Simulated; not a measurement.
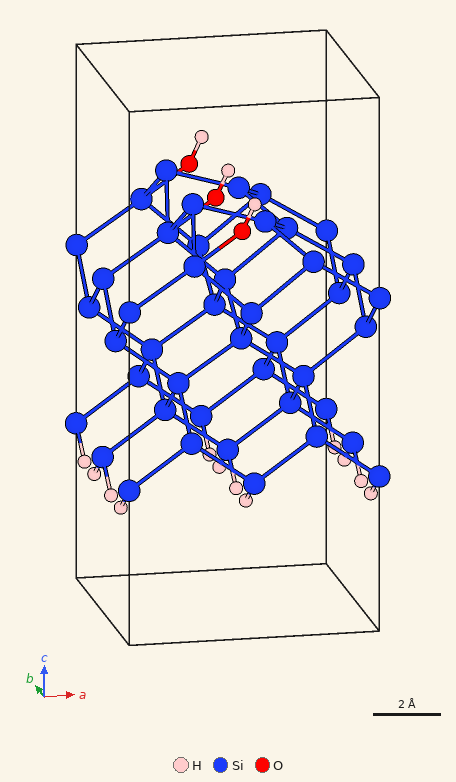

Fig. 1: The input geometry (ball-and-stick view of the 1 × 2 repeat of the cell, with the vacuum cut short, seen slightly off an axis).

# Geometry relaxation, with input and output: Si₁₄H₅O (part 1 of 5)

The run: geometry relaxation of Si₁₄H₅O (slab, 20 atoms in the cell). Method and program: DFT PBE+D3(BJ), scalar-relativistic, plane waves, PAW, spin-polarised.

The structure derives from an entry of the Crystallography Open Database. The input holds or restrains some coordinates.

### The program's output
```
Engine: dft, x86_64-unknown-linux-gnu
Pseudopotentials: kind: paw
Pseudopotential: H, paw, valence charge 1, recommended cutoff 420 eV (normal), H.paw
Pseudopotential: Si, paw, valence charge 4, recommended cutoff 420 eV (normal), Si.paw
Pseudopotential: O, paw, valence charge 6, recommended cutoff 420 eV (normal), O.paw
Functional definition: PBE
  parameter kappa = 0.804
  parameter beta = 0.06672455060314922
  exchange = pbe_x(kappa = kappa, mu = beta*pi^2/3)
  correlation = pbe_c(beta = beta)
Crystal: 20 atoms, lattice volume = 851.589 Å³
Basis set: ecut = 420 eV, 16701 PW (Γ), exchange–correlation on 108×54×400 points (8 copies of the dense FFT grid, shifted against one another)
Bands: 54, of which v1, the nominal top of the filled ones, is band 34 counted from 1 (33 counted from 0)
Symmetry: 1 space group operations
k-points: 18 of 32 (time reversal used)
Non-local potential: H, projectors of the file, l = 0: 2, l = 1: 1
Non-local potential: Si, projectors of the file, l = 0: 2, l = 1: 2, l = 2: 2
Non-local potential: O, projectors of the file, l = 0: 2, l = 1: 2, l = 2: 1
PAW form: soft (Blöchl's): semilocal exchange-correlation on the pseudo side does not see the compensation charge
PAW one-centre angular grid: H, 110 points (default); XC on 64 Gauss nodes
PAW one-centre angular grid: Si, 110 points (default); XC on 64 Gauss nodes
PAW one-centre angular grid: O, 110 points (default); XC on 64 Gauss nodes
Initial density: superposition of atomic densities (neutral atoms: chi_scale 0, normalization atom)
Starting moments: Σ|m| = 1 μB on 1 of 20 sites
Initial wavefunctions: pseudopotential atomic-orbital guess
Functional: x = pbe(κ = 0.804, μ = 0.2195149727645171), c = pbe(β = 0.06672455060314922)
SCF iter   1: F=—  HF=-9548.033023 eV  |F-HF|=—  |Δ(HF+E_count)|=         —  Δρ=2.66e-2 (↑1.77e-2 ↓2.66e-2)  dr2=1.60e1  dr2_m=6.51e-1  M=0.169 μB ∫|m|=0.274 μB  β_m=0.30  ethr=3.10e-3  p=0.000 e·Å  D=2.79e-7 V/Å  ΔV_dip=-0.00 eV  dr2_dipole=3.01e-1  V_vac-E_F(+/−)=6.82/6.82 eV  ⟨swp⟩=8.8  Hψ=11863  notcnv=0  defer=151
efield: sawtooth ramp at fractional position 0.9094 (placed from the atoms, in the widest stretch of the axis that holds none; the zero of the levels goes with the place), width 0.1000; the density the first Hamiltonian is built on has a dipole p = 0.000 e·Å; the dipole correction subtracts the counter field D = 2.79e-7 V/Å, which shifts the + side's vacuum level by -0.00 eV against the − side's; the planar-averaged density in the ramp window peaks in size at 1.1e-6 e/Å³
preconditioner: auto → LDOS  [metal: Δε(μ)=0.039 eV  Ē_g=8.968 eV  σ=0.050 eV  W_gap=0.39  n_scr=74 (ndim 8)  ℏωp=10.3 eV  f_vac=0.564  D(μ)=2.91/eV (n_scr^D=6)]
spin=Collinear: LDOS preconditioning applied to the charge; magnetization (m = ρ↑ − ρ↓) channel mixes plain (no charge-response kernel on spin).
SCF iter   2: F=—  HF=-9545.610059 eV  |F-HF|=—  |Δ(HF+E_count)|=    2.42e0  Δρ=1.77e-2 (↑1.14e-2 ↓1.77e-2)  dr2=6.21e0  dr2_m=3.33e-1  M=0.134 μB ∫|m|=0.231 μB  β_m=0.30  ethr=3.10e-3  p=0.045 e·Å  D=9.53e-3 V/Å  ΔV_dip=-0.28 eV  dr2_dipole=3.39e-2  V_vac-E_F(+/−)=5.93/6.21 eV  ⟨swp⟩=3.0  Hψ=3811  notcnv=0  defer=510  κ⁻¹=1.0e0(r=1)
preconditioner: auto → Resta (q_TF=auto, 1.786 Å⁻¹)  ε∞=2.4  [insulator: Δε(μ)=0.060 eV  Ē_g=8.800 eV  σ=0.050 eV  W_gap=0.54  n_scr=74 (ndim 8)  ℏωp=10.3 eV  f_vac=0.570  D(μ)=2.57/eV (n_scr^D=6)  ε∞_Penn≈2.4  vacuum switching on, ρ_ref=5.6e-3 e/Å³]
spin=Collinear: Resta preconditioning applied to the charge; magnetization (m = ρ↑ − ρ↓) channel mixes plain (no charge-response kernel on spin).
SCF iter   3: F=—  HF=-9544.208559 eV  |F-HF|=—  |Δ(HF+E_count)|=    1.40e0  Δρ=6.48e-3 (↑6.48e-3 ↓5.48e-3)  dr2=5.08e-1  dr2_m=1.61e-1  M=0.134 μB ∫|m|=0.243 μB  β_m=0.30  ethr=3.10e-3  p=-0.008 e·Å  D=-1.79e-3 V/Å  ΔV_dip=0.05 eV  dr2_dipole=2.32e-2  V_vac-E_F(+/−)=4.77/4.71 eV  ⟨swp⟩=3.0  Hψ=3100  notcnv=0  defer=510  κ⁻¹=5.3e-2(r=2)
SCF iter   4: F=—  HF=-9544.197856 eV  |F-HF|=—  |Δ(HF+E_count)|=   1.07e-2  Δρ=4.39e-3 (↑4.39e-3 ↓4.39e-3)  dr2=2.16e-1  dr2_m=9.64e-2  M=0.123 μB ∫|m|=0.208 μB  β_m=0.30  ethr=7.59e-4  p=0.043 e·Å  D=9.21e-3 V/Å  ΔV_dip=-0.27 eV  dr2_dipole=2.86e-2  V_vac-E_F(+/−)=4.62/4.89 eV  ⟨swp⟩=2.4  Hψ=2402  notcnv=0  defer=507  κ⁻¹=2.1e-2(r=3)
SCF iter   5: F=—  HF=-9544.209100 eV  |F-HF|=—  |Δ(HF+E_count)|=   1.12e-2  Δρ=2.97e-3 (↑2.95e-3 ↓2.97e-3)  dr2=5.08e-2  dr2_m=5.54e-2  M=0.122 μB ∫|m|=0.191 μB  β_m=0.30  ethr=3.23e-4  p=-0.009 e·Å  D=-1.98e-3 V/Å  ΔV_dip=0.06 eV  dr2_dipole=4.57e-3  V_vac-E_F(+/−)=4.65/4.59 eV  ⟨swp⟩=3.6  Hψ=2687  notcnv=0  defer=507  κ⁻¹=6.4e-3(r=4)
SCF iter   6: F=—  HF=-9544.220992 eV  |F-HF|=—  |Δ(HF+E_count)|=   1.19e-2  Δρ=2.27e-3 (↑2.27e-3 ↓1.96e-3)  dr2=7.86e-3  dr2_m=3.20e-2  M=0.116 μB ∫|m|=0.175 μB  β_m=0.30  ethr=7.59e-5  p=0.002 e·Å  D=4.03e-4 V/Å  ΔV_dip=-0.01 eV  dr2_dipole=1.25e-9  V_vac-E_F(+/−)=4.51/4.52 eV  ⟨swp⟩=2.7  Hψ=2719  notcnv=0  defer=502  κ⁻¹=6.3e-4(r=5)
SCF iter   7: F=—  HF=-9544.230925 eV  |F-HF|=—  |Δ(HF+E_count)|=   9.93e-3  Δρ=1.61e-3 (↑1.51e-3 ↓1.61e-3)  dr2=1.09e-3  dr2_m=1.88e-2  M=0.111 μB ∫|m|=0.161 μB  β_m=0.60  ethr=1.17e-5  p=0.006 e·Å  D=1.28e-3 V/Å  ΔV_dip=-0.04 eV  dr2_dipole=5.69e-5  V_vac-E_F(+/−)=4.48/4.51 eV  ⟨swp⟩=2.0  Hψ=3033  notcnv=0  defer=502
Mixer restart at iter 7: flushing history
spin-set hold released at iteration 7 (site moments contracting): the magnetisation degrees of freedom join the quasi-Newton model from the next iteration; the mixer history was flushed
SCF iter   8: F=—  HF=-9544.236445 eV  |F-HF|=—  |Δ(HF+E_count)|=   5.52e-3  Δρ=8.27e-4 (↑8.27e-4 ↓8.20e-4)  dr2=4.72e-4  dr2_m=5.18e-3  M=0.103 μB ∫|m|=0.141 μB  β_m=1.20  ethr=1.62e-6  p=0.009 e·Å  D=1.99e-3 V/Å  ΔV_dip=-0.06 eV  dr2_dipole=1.03e-6  V_vac-E_F(+/−)=4.47/4.53 eV  ⟨swp⟩=2.3  Hψ=2745  notcnv=0  defer=502  κ⁻¹=1.0e0(r=1)
density mixer auto → broyden: no gap read (density of states about μ 0.44 of a free-electron gas's, 74 screened modes)
SCF iter   9: F=—  HF=-9544.239009 eV  |F-HF|=—  |Δ(HF+E_count)|=   2.56e-3  Δρ=1.02e-4 (↑1.02e-4 ↓8.10e-5)  dr2=1.60e-4  dr2_m=4.06e-5  M=0.081 μB ∫|m|=0.101 μB  β_m=1.20  ethr=7.05e-7  p=0.011 e·Å  D=2.26e-3 V/Å  ΔV_dip=-0.07 eV  dr2_dipole=3.99e-5  V_vac-E_F(+/−)=4.46/4.53 eV  ⟨swp⟩=3.1  Hψ=3498  notcnv=0  defer=502  κ⁻¹=3.4e-2(r=2)
SCF iter  10: F=—  HF=-9544.239452 eV  |F-HF|=—  |Δ(HF+E_count)|=   4.44e-4  Δρ=6.80e-5 (↑6.80e-5 ↓6.65e-5)  dr2=8.50e-5  dr2_m=2.09e-5  M=0.073 μB ∫|m|=0.089 μB  β_m=1.20  ethr=2.38e-7  p=0.013 e·Å  D=2.71e-3 V/Å  ΔV_dip=-0.08 eV  dr2_dipole=4.38e-6  V_vac-E_F(+/−)=4.46/4.54 eV  ⟨swp⟩=2.0  Hψ=2770  notcnv=0  defer=502  κ⁻¹=6.8e-3(r=3)
SCF iter  11: F=—  HF=-9544.239908 eV  |F-HF|=—  |Δ(HF+E_count)|=   4.56e-4  Δρ=4.30e-5 (↑4.30e-5 ↓4.09e-5)  dr2=2.26e-5  dr2_m=8.76e-6  M=0.060 μB ∫|m|=0.072 μB  β_m=1.20  ethr=1.27e-7  p=0.013 e·Å  D=2.71e-3 V/Å  ΔV_dip=-0.08 eV  dr2_dipole=9.34e-7  V_vac-E_F(+/−)=4.46/4.54 eV  ⟨swp⟩=2.2  Hψ=2655  notcnv=0  defer=502  κ⁻¹=1.2e-3(r=4)
SCF iter  12: F=—  HF=-9544.240290 eV  |F-HF|=—  |Δ(HF+E_count)|=   3.82e-4  Δρ=2.29e-5 (↑2.14e-5 ↓2.29e-5)  dr2=1.45e-6  dr2_m=3.56e-6  M=0.036 μB ∫|m|=0.041 μB  β_m=1.20  ethr=3.36e-8  p=0.014 e·Å  D=2.93e-3 V/Å  ΔV_dip=-0.08 eV  dr2_dipole=1.82e-9  V_vac-E_F(+/−)=4.46/4.54 eV  ⟨swp⟩=30.3  Hψ=26883  notcnv=0  κ⁻¹=1.2e-4(r=5)
SCF iter  13: F=—  HF=-9544.240317 eV  |F-HF|=—  |Δ(HF+E_count)|=   2.73e-5  Δρ=1.74e-5 (↑1.68e-5 ↓1.74e-5)  dr2=6.77e-7  dr2_m=2.12e-6  M=0.027 μB ∫|m|=0.031 μB  β_m=1.20  ethr=2.16e-9  p=0.014 e·Å  D=2.95e-3 V/Å  ΔV_dip=-0.09 eV  dr2_dipole=4.29e-9  V_vac-E_F(+/−)=4.46/4.54 eV  ⟨swp⟩=15.4  Hψ=16835  notcnv=0  κ⁻¹=2.7e-5(r=6)
SCF iter  14: F=—  HF=-9544.240339 eV  |F-HF|=—  |Δ(HF+E_count)|=   2.12e-5  Δρ=6.62e-6 (↑6.60e-6 ↓6.62e-6)  dr2=4.85e-8  dr2_m=3.30e-7  M=0.011 μB ∫|m|=0.013 μB  β_m=1.20  ethr=1.01e-9  p=0.014 e·Å  D=2.95e-3 V/Å  ΔV_dip=-0.09 eV  dr2_dipole=5.80e-10  V_vac-E_F(+/−)=4.46/4.54 eV  ⟨swp⟩=19.8  Hψ=19947  notcnv=0  κ⁻¹=6.8e-6(r=7)
SCF iter  15: F=—  HF=-9544.240341 eV  |F-HF|=—  |Δ(HF+E_count)|=   2.74e-6  Δρ=3.70e-6 (↑3.70e-6 ↓3.61e-6)  dr2=2.43e-8  dr2_m=9.95e-8  M=0.007 μB ∫|m|=0.008 μB  β_m=1.20  ethr=7.24e-11  p=0.014 e·Å  D=2.95e-3 V/Å  ΔV_dip=-0.09 eV  dr2_dipole=2.00e-11  V_vac-E_F(+/−)=4.46/4.54 eV  ⟨swp⟩=14.6  Hψ=16279  notcnv=0  κ⁻¹=4.0e-6(r=8)
SCF iter  16: F=—  HF=-9544.240342 eV  |F-HF|=—  |Δ(HF+E_count)|=   1.06e-6  Δρ=1.82e-6 (↑1.82e-6 ↓1.73e-6)  dr2=8.22e-9  dr2_m=2.29e-8  M=0.003 μB ∫|m|=0.004 μB  β_m=1.20  ethr=3.63e-11  p=0.014 e·Å  D=2.94e-3 V/Å  ΔV_dip=-0.09 eV  dr2_dipole=8.63e-13  V_vac-E_F(+/−)=4.46/4.54 eV  ⟨swp⟩=12.8  Hψ=15056  notcnv=0  κ⁻¹=8.9e-7(r=8)
SCF iter  17: F=-9544.240343 eV  HF=-9544.240343 eV  |F-HF|=8.19e-8  |Δ(HF+E_count)|=   4.86e-7  Δρ=5.76e-7 (↑5.61e-7 ↓5.76e-7)  dr2=2.44e-9  dr2_m=1.94e-9  M=0.001 μB ∫|m|=0.001 μB  ethr=1.23e-11  p=0.014 e·Å  D=2.94e-3 V/Å  ΔV_dip=-0.09 eV  dr2_dipole=8.71e-12  V_vac-E_F(+/−)=4.46/4.54 eV  ⟨swp⟩=13.5  Hψ=14661  notcnv=0
WARN: the starting moments were not kept: the SCF closed with an absolute magnetisation of 1.3e-3 μB, where they sum to 1 μB in size (1 site). That is at most 0.1 of that sum. Measured as dr2_m measures the in/out step, that magnetisation stands 1.7e-7 eV from none, at or under the dr2_threshold of 2.3e-5 eV: it is no larger than a step whose dr2_m would equal this threshold. The system may hold no moment; this SCF shows only that its start led to no more than that. To try another start: raise the starting moments (crystal.atoms[].spin, magnetization.per_species, magnetization.initial_magnetization, or on a non-collinear deck that types none of these the spinor_matrix: blocks that start its atoms; where the total moment is fixed, keep their sum and leave initial_magnetization as it is; typed ones take the place of any that the run laid by itself, positive ones on a crystal's lanthanoids without a Hubbard term where scf.initial_density.shell_occupations: [] is typed) or, if the notice of its spin-set hold's release reads "site moments contracting" or "site moments show no strong build", lengthen the hold (scf.mixing.spin_hold: { on: { confirm: 4 } }). Each may lead to a state that holds a moment. A second SCF, from the converged charge density, with the starting moments and any scf.initial_density.shell_occupations laid on it anew, would have followed, and was not run: the deck does not ask for one (magnetization.retry_lost_moments is false, the default). To let it run, set magnetization.retry_lost_moments: true and run the deck again, where that key's refused combinations let it; where memory then withholds it, that run's warning says so.
SCF 1 converged in 17 iterations: F = -9544.240343 eV  dr2 = 2.44e-9
  greatest PAW one-centre occupation: 0.883 electrons in one spin orbital (limit 2), on the O atom at site 18 (counted from 0), in its partial waves of l = 0
relax step   1: F+E_penalty+E_count = -9544.24034303 eV  Δ(F+E_penalty+E_count) = +0.000e0 eV  max|allowed force component| = 1.970e0 eV/Å  Δτ_max = 0.0000 Å  (17 SCF iters, dr2 threshold 2.25e-5 eV, accepted)
Initial density: handed on by an earlier stage of this run
Starting moments: Σ|m| = 1 μB on 1 of 20 sites; this step starts from the density that it was given
Initial wavefunctions: those handed on with the density
iter 1 solved again at ethr=2.06e-4 eV; its pass at ethr=3.10e-3 eV (dr2=1.38e-1 eV) is discarded
```

The PBE+D3(BJ) relaxation behind this (20 atoms in its input) took 47 min on 4 threads of Intel Xeon at 2.7 GHz, with a peak memory of 2.5 GiB. The command was `dft run input.yaml --threads 4 --pin off --max-ram 10240MiB --backend cpu --events-out ev --progress --plain --runs-dir out`. The host was shared, so the time is rough. The program was a development build.
